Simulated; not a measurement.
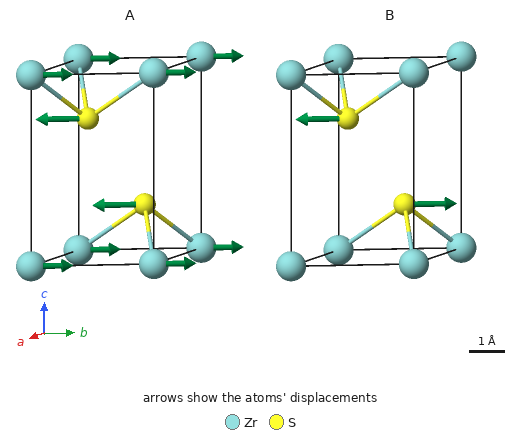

Modes of solid ZrS2 at 0.98 times its rest volume, space group P-3m1 (No. 164), at the zone centre (one member of each degenerate set). Displacements are drawn as green arrows; their common scale and sign are arbitrary. The picture is a ball-and-stick view of the cell of the calculation, seen slightly off an axis.

Method: DFT PBE+D3(BJ), scalar-relativistic, plane waves, PAW.

Frequencies are those without the non-analytic (LO–TO) term.

### Which are infrared-active and which Raman-active?

A is E_u, infrared-active by symmetry (161 cm⁻¹). B is E_g, Raman-active by symmetry (252 cm⁻¹). The crystal has a centre of inversion, so no mode is both.

The PBE+D3(BJ) phonon run behind this took 3.2 min of wall time on one thread of Intel Xeon Platinum 8488C (Sapphire Rapids), with a peak memory of 1.4 GiB. The host was shared with other jobs. The program was a development build.
